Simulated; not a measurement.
**SnO: geometry relaxation (part 3 of 3)**

The same run, continued: SnO (slab, 28 atoms in the cell); DFT r2SCAN, scalar-relativistic, plane waves, PAW, no spin polarisation; cutoff 500 eV, 7×5×1 k-mesh, Gaussian smearing of 0.05 eV. The structure derives from an entry of the Crystallography Open Database. It belongs to a series of runs on one base structure; here: (1 1 2) slab, atoms relaxed.

## Output, continued
```
--- Relaxed structure (8 steps of the walk, 8 accepted, 0 SCFs on fresh bases) ---
  F+E_penalty+E_count = -92500.59264383 eV   max|allowed force component| = 1.964e-2 eV/Å
  atoms:
    - { symbol: Sn, position: [0.25, 0.9548653502328686, 0.30520796538774997] }
    - { symbol: O, position: [0.491040744159809, 0.7415933004029497, 0.3008204564039478] }
    - { symbol: O, position: [0.008959255840190987, 0.7415933004029497, 0.3008204564039478] }
    - { symbol: Sn, position: [0.25, 0.505192850323861, 0.29228359417548244] }
    - { symbol: Sn, position: [0.75, 0.7011375772727073, 0.3601949269203302] }
    - { symbol: O, position: [-0.0006323113539030792, 0.4498983327206806, 0.3608898450144301] }
    - { symbol: O, position: [0.5006323113539031, 0.4498983327206806, 0.3608898450144301] }
    - { symbol: Sn, position: [0.75, 0.21829229093500926, 0.36493144777725145] }
    - { symbol: Sn, position: [0.25, 0.4351424070671201, 0.4268369143539961] }
    - { symbol: O, position: [0.49972289354339783, 0.19230159337400454, 0.4331939887228593] }
    - { symbol: O, position: [0.00027710645660204193, 0.19230159337400454, 0.4331939887228593] }
    - { symbol: Sn, position: [0.25, 0.9570697043341007, 0.43377911006221487] }
    - { symbol: Sn, position: [0.75, 0.15963522610753011, 0.5000208312831497] }
    - { symbol: O, position: [0.0035446920695920126, 0.9127146400373095, 0.4999999758016493] }
    - { symbol: O, position: [0.49645530793040793, 0.9127146400373095, 0.4999999758016493] }
    - { symbol: Sn, position: [0.75, 0.6657936841511563, 0.49997902421973106] }
    - { symbol: Sn, position: [0.25, 0.868358911796346, 0.5662207827444361] }
    - { symbol: O, position: [0.49972297131678417, 0.6331270524942096, 0.5668058194722403] }
    - { symbol: O, position: [0.00027702868321575005, 0.6331270524942096, 0.5668058194722403] }
    - { symbol: Sn, position: [0.25, 0.39028659612790717, 0.5731630386253689] }
    - { symbol: Sn, position: [0.75, 0.6071372654159733, 0.6350684370092359] }
    - { symbol: O, position: [-0.0006320834667362803, 0.37553173911951837, 0.6391101894522968] }
    - { symbol: O, position: [0.5006320834667363, 0.37553173911951837, 0.6391101894522968] }
    - { symbol: Sn, position: [0.75, 0.1242927721836859, 0.6398051942054732] }
    - { symbol: Sn, position: [0.25, 0.32023784729864213, 0.7077165320295049] }
    - { symbol: O, position: [0.4910408162276694, 0.08383759149239035, 0.6991797035823245] }
    - { symbol: O, position: [0.008959183772330591, 0.08383759149239035, 0.6991797035823245] }
    - { symbol: Sn, position: [0.25, 0.8705655305709638, 0.6947922443065754] }
```

## Trajectory as extended XYZ (Å, eV, eV/Å), 4 of the 8 frames kept, from step=1 to step=8
```
28
Lattice="5.3854 0.0000 0.0000 0.0000 7.3040 0.0000 0.0000 0.0000 26.0417" Properties=species:S:1:pos:R:3:forces:R:3 step=1 energy=-92498.87783
Sn    1.3463    7.0861    7.5000    0.0000  -3.7422   0.2786
O     2.6927    5.3186    7.5638   -0.9946   1.0287   0.9287
O     0.0000    5.3186    7.5638    0.9946   1.0287   0.9287
Sn    1.3463    3.5510    7.6276    0.0000   1.5392  -0.7073
Sn    4.0390    5.1008    9.3190    0.0000   0.3550  -1.8027
O     0.0000    3.3332    9.3828   -0.1575  -0.4398   0.4275
O     2.6927    3.3332    9.3828    0.1575  -0.4398   0.4275
Sn    4.0390    1.5657    9.4466    0.0000   0.4795   0.1317
Sn    1.3463    3.1154   11.1380    0.0000   0.1553  -0.3060
O     2.6927    1.3478   11.2018    0.0253  -0.0498  -0.0389
O     0.0000    1.3478   11.2018   -0.0253  -0.0498  -0.0389
Sn    1.3463    6.8843   11.2656    0.0000   0.1451  -0.0998
Sn    4.0390    1.1300   12.9571    0.0000   0.2232   0.0979
O     0.0000    6.6664   13.0208    0.2854   0.0000   0.0000
O     2.6927    6.6664   13.0208   -0.2854   0.0000   0.0000
Sn    4.0390    4.8989   13.0846    0.0000  -0.2232  -0.0979
Sn    1.3463    6.4486   14.7761    0.0000  -0.1451   0.0998
O     2.6927    4.6811   14.8399    0.0253   0.0498   0.0389
O     0.0000    4.6811   14.8399   -0.0253   0.0498   0.0389
Sn    1.3463    2.9135   14.9037    0.0000  -0.1553   0.3060
Sn    4.0390    4.4632   16.5951    0.0000  -0.4795  -0.1317
O     0.0000    2.6957   16.6589   -0.1575   0.4398  -0.4275
O     2.6927    2.6957   16.6589    0.1575   0.4398  -0.4275
Sn    4.0390    0.9281   16.7227    0.0000  -0.3550   1.8027
Sn    1.3463    2.4779   18.4141    0.0000  -1.5392   0.7073
O     2.6927    0.7103   18.4779   -0.9946  -1.0287  -0.9287
O     0.0000    0.7103   18.4779    0.9946  -1.0287  -0.9287
Sn    1.3463    6.2467   18.5417    0.0000   3.7422  -0.2786
28
Lattice="5.3854 0.0000 0.0000 0.0000 7.3040 0.0000 0.0000 0.0000 26.0417" Properties=species:S:1:pos:R:3:forces:R:3 step=3 energy=-92500.45875
Sn    1.3463    6.8538    7.7257    0.0000   0.2122   0.1168
O     2.6314    5.3122    7.7950    0.3338   0.0141  -0.0812
O     0.0613    5.3122    7.7950   -0.3338   0.0141  -0.0812
Sn    1.3463    3.5636    7.6354    0.0000   0.3128   0.2586
Sn    4.0390    5.1160    9.3796    0.0000  -0.1346  -0.3179
O    -0.0091    3.3084    9.4341    0.0365  -0.2481   0.0357
O     2.7018    3.3084    9.4341   -0.0365  -0.2481   0.0357
Sn    4.0390    1.5812    9.4830    0.0000   0.1691   0.0654
Sn    1.3463    3.1424   11.1538    0.0000  -0.0119  -0.1656
O     2.6957    1.3691   11.2351   -0.0704  -0.1033   0.1086
O    -0.0030    1.3691   11.2351    0.0704  -0.1033   0.1086
Sn    1.3463    6.9256   11.2671    0.0000   0.2099   0.1206
Sn    4.0390    1.1464   12.9930    0.0000   0.0164  -0.0741
O     0.0152    6.6664   13.0209    0.0840   0.0000   0.0000
O     2.6774    6.6664   13.0209   -0.0840   0.0000   0.0000
Sn    4.0390    4.8825   13.0487    0.0000  -0.0164   0.0742
Sn    1.3463    6.4073   14.7746    0.0000  -0.2099  -0.1206
O     2.6957    4.6598   14.8066   -0.0704   0.1032  -0.1086
O    -0.0030    4.6598   14.8066    0.0704   0.1032  -0.1086
Sn    1.3463    2.8865   14.8879    0.0000   0.0119   0.1656
Sn    4.0390    4.4477   16.5587    0.0000  -0.1691  -0.0654
O    -0.0091    2.7205   16.6076    0.0365   0.2481  -0.0358
O     2.7018    2.7205   16.6076   -0.0365   0.2481  -0.0358
Sn    4.0390    0.9129   16.6620    0.0000   0.1347   0.3180
Sn    1.3463    2.4653   18.4063    0.0000  -0.3128  -0.2586
O     2.6314    0.7167   18.2467    0.3338  -0.0141   0.0812
O     0.0613    0.7167   18.2467   -0.3338  -0.0141   0.0812
Sn    1.3463    6.4791   18.3160    0.0000  -0.2122  -0.1168
28
Lattice="5.3854 0.0000 0.0000 0.0000 7.3040 0.0000 0.0000 0.0000 26.0417" Properties=species:S:1:pos:R:3:forces:R:3 step=6 energy=-92500.58464
Sn    1.3463    6.9810    7.9068    0.0000  -0.0064   0.0720
O     2.6477    5.4255    7.8457   -0.0456  -0.0191  -0.0361
O     0.0450    5.4255    7.8457    0.0456  -0.0191  -0.0361
Sn    1.3463    3.6912    7.6378    0.0000   0.0506  -0.0700
Sn    4.0390    5.1419    9.3939    0.0000  -0.0380  -0.0014
O     0.0000    3.2948    9.4147   -0.0535   0.0379  -0.0009
O     2.6926    3.2948    9.4147    0.0535   0.0379  -0.0009
Sn    4.0390    1.6081    9.5081    0.0000  -0.0649   0.0046
Sn    1.3463    3.1818   11.1283    0.0000  -0.0036   0.0566
O     2.6918    1.4043   11.2852    0.0006   0.0333  -0.0201
O     0.0009    1.4043   11.2852   -0.0006   0.0333  -0.0201
Sn    1.3463    6.9935   11.2979    0.0000  -0.0449  -0.0405
Sn    4.0390    1.1656   13.0199    0.0000  -0.0030   0.0408
O     0.0236    6.6664   13.0209   -0.0598   0.0000   0.0000
O     2.6691    6.6664   13.0209    0.0598   0.0000   0.0000
Sn    4.0390    4.8633   13.0218    0.0000   0.0030  -0.0409
Sn    1.3463    6.3394   14.7438    0.0000   0.0449   0.0405
O     2.6918    4.6246   14.7565    0.0006  -0.0333   0.0201
O     0.0009    4.6246   14.7565   -0.0006  -0.0333   0.0201
Sn    1.3463    2.8471   14.9134    0.0000   0.0036  -0.0567
Sn    4.0390    4.4208   16.5336    0.0000   0.0649  -0.0046
O     0.0000    2.7341   16.6270   -0.0535  -0.0379   0.0009
O     2.6926    2.7341   16.6270    0.0535  -0.0379   0.0009
Sn    4.0390    0.8870   16.6478    0.0000   0.0380   0.0013
Sn    1.3463    2.3377   18.4039    0.0000  -0.0506   0.0700
O     2.6477    0.6035   18.1960   -0.0456   0.0191   0.0361
O     0.0450    0.6035   18.1960    0.0456   0.0191   0.0361
Sn    1.3463    6.3518   18.1349    0.0000   0.0064  -0.0720
28
Lattice="5.3854 0.0000 0.0000 0.0000 7.3040 0.0000 0.0000 0.0000 26.0417" Properties=species:S:1:pos:R:3:forces:R:3 step=8 energy=-92500.59264
Sn    1.3463    6.9743    7.9481    0.0000  -0.0127  -0.0011
O     2.6444    5.4166    7.8339   -0.0044   0.0119  -0.0129
O     0.0482    5.4166    7.8339    0.0044   0.0119  -0.0129
Sn    1.3463    3.6899    7.6116    0.0000   0.0102  -0.0043
Sn    4.0390    5.1211    9.3801    0.0000  -0.0196   0.0178
O    -0.0034    3.2860    9.3982    0.0031   0.0057   0.0094
O     2.6961    3.2860    9.3982   -0.0031   0.0057   0.0094
Sn    4.0390    1.5944    9.5034    0.0000  -0.0125  -0.0101
Sn    1.3463    3.1783   11.1156    0.0000   0.0039  -0.0011
O     2.6912    1.4046   11.2811   -0.0096  -0.0056  -0.0039
O     0.0015    1.4046   11.2811    0.0096  -0.0056  -0.0039
Sn    1.3463    6.9904   11.2963    0.0000  -0.0021   0.0133
Sn    4.0390    1.1660   13.0214    0.0000   0.0139   0.0092
O     0.0191    6.6664   13.0208    0.0145   0.0000   0.0000
O     2.6736    6.6664   13.0208   -0.0145   0.0000   0.0000
Sn    4.0390    4.8629   13.0203    0.0000  -0.0139  -0.0092
Sn    1.3463    6.3425   14.7454    0.0000   0.0021  -0.0133
O     2.6912    4.6243   14.7606   -0.0096   0.0056   0.0039
O     0.0015    4.6243   14.7606    0.0096   0.0056   0.0039
Sn    1.3463    2.8506   14.9261    0.0000  -0.0039   0.0011
Sn    4.0390    4.4345   16.5383    0.0000   0.0125   0.0101
O    -0.0034    2.7429   16.6435    0.0031  -0.0057  -0.0094
O     2.6961    2.7429   16.6435   -0.0031  -0.0057  -0.0094
Sn    4.0390    0.9078   16.6616    0.0000   0.0196  -0.0178
Sn    1.3463    2.3390   18.4301    0.0000  -0.0102   0.0043
O     2.6444    0.6123   18.2078   -0.0045  -0.0119   0.0129
O     0.0482    0.6123   18.2078    0.0045  -0.0119   0.0129
Sn    1.3463    6.3586   18.0936    0.0000   0.0127   0.0011
```

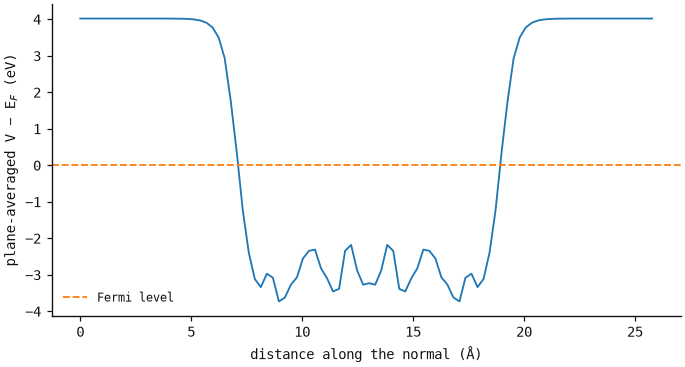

*Plane average of the electrostatic potential energy of an electron across the cell, from the Fermi level.*

The vacuum level lies 4.02 eV above the Fermi level.

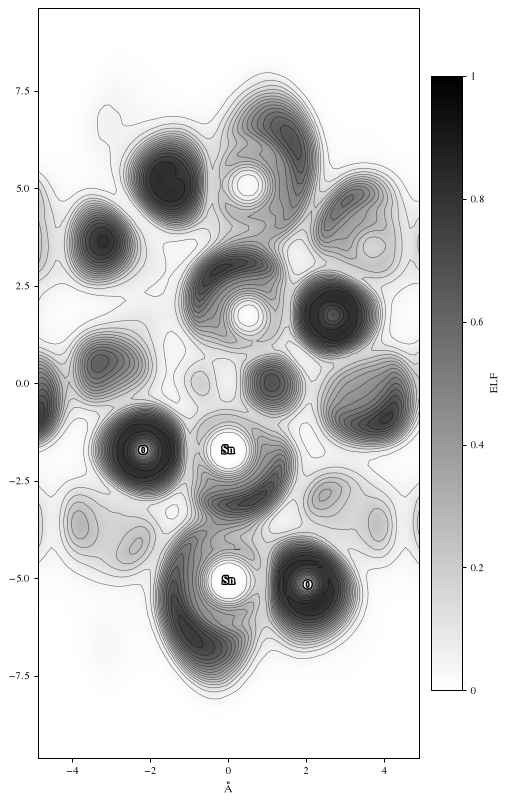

*Electron localisation function on the (110) plane of the calculation cell, a cut from vacuum to vacuum.*

The section cuts through Sn and O sites. Sn–O (2.03 Å): the ELF is about 0.25 at the midpoint. Sn–O (2.18 Å): the ELF is about 0.20 at the midpoint. The plotted fields are those of the smooth pseudo-waves, so they aren't physical inside the PAW spheres.

This output came from the following input.

## Input file
```yaml
crystal:
  lattice:
    - [5.3853615058, 0.0, 0.0]
    - [0.0, 7.3039557994, 0.0]
    - [0.0, 0.0, 26.0416977917]
  atoms:
    - { symbol: Sn, position: [0.25, 0.9701769437, 0.2879996558] }
    - { symbol: O, position: [0.5, 0.7281787189, 0.2904491665] }
    - { symbol: O, position: [0.0, 0.7281787189, 0.2904491665] }
    - { symbol: Sn, position: [0.25, 0.486180494, 0.2928986772] }
    - { symbol: Sn, position: [0.75, 0.6983556626, 0.3578499336] }
    - { symbol: O, position: [0.0, 0.4563574377, 0.3602994443] }
    - { symbol: O, position: [0.5, 0.4563574377, 0.3602994443] }
    - { symbol: Sn, position: [0.75, 0.2143592129, 0.3627489551] }
    - { symbol: Sn, position: [0.25, 0.4265343814, 0.4277002114] }
    - { symbol: O, position: [0.5, 0.1845361566, 0.4301497222] }
    - { symbol: O, position: [0.0, 0.1845361566, 0.4301497222] }
    - { symbol: Sn, position: [0.25, 0.9425379318, 0.4325992329] }
    - { symbol: Sn, position: [0.75, 0.1547131003, 0.4975504893] }
    - { symbol: O, position: [0.0, 0.9127148755, 0.5] }
    - { symbol: O, position: [0.5, 0.9127148755, 0.5] }
    - { symbol: Sn, position: [0.75, 0.6707166506, 0.5024495107] }
    - { symbol: Sn, position: [0.25, 0.8828918192, 0.5674007671] }
    - { symbol: O, position: [0.5, 0.6408935943, 0.5698502778] }
    - { symbol: O, position: [0.0, 0.6408935943, 0.5698502778] }
    - { symbol: Sn, position: [0.25, 0.3988953695, 0.5722997886] }
    - { symbol: Sn, position: [0.75, 0.611070538, 0.6372510449] }
    - { symbol: O, position: [0.0, 0.3690723132, 0.6397005557] }
    - { symbol: O, position: [0.5, 0.3690723132, 0.6397005557] }
    - { symbol: Sn, position: [0.75, 0.1270740884, 0.6421500664] }
    - { symbol: Sn, position: [0.25, 0.3392492569, 0.7071013228] }
    - { symbol: O, position: [0.5, 0.0972510321, 0.7095508335] }
    - { symbol: O, position: [0.0, 0.0972510321, 0.7095508335] }
    - { symbol: Sn, position: [0.25, 0.8552528072, 0.7120003442] }
basis:
  ecutwfc: 500
kpoints:
  mp_grid: { grid: [7, 5, 1] }
hamiltonian:
  xc: r2scan
scf:
  occupations: { method: gaussian, width: 0.05 }
output:
  forces: true
  eigenvalues: true
  write_density: true
  write_potential: true
  elf: true
  volumetric_format: npy
relax:
  adjacent_minimum: "off"
  f_tol: 0.02
  max_steps: 60
efield:
  axis: 3
  dipole_correction: true
  ramp_width: 0.04
```

Launch command:
```bash
dft run input.yaml --threads 4 --pin off --max-ram 10240MiB --backend cpu --events-out ev --progress --plain --runs-dir out
```

## Key numbers

```tsv
quantity	value
outcome	converged
electrons treated	280
free energy	−92500.5926 eV
vacuum level above the Fermi level, top face	4.02 eV
vacuum level above the Fermi level, bottom face	4.02 eV
Fermi energy	2.683 eV
gap on the k-point mesh	0.76 eV
final volume	1024.34 Å³
vacuum level above the Fermi level (upper face)	4.02 eV
largest force (length of the vector) at the end	0.027 eV/Å
hardware	4 threads of Intel Xeon @ 2.90GHz (Ice Lake), 32 GiB of memory available, shared host
wall time	20 min (CPU time 76 min)
peak memory	6.7 GiB
```

Warnings of the run: the exchange-correlation potential is rough where the density is thin.
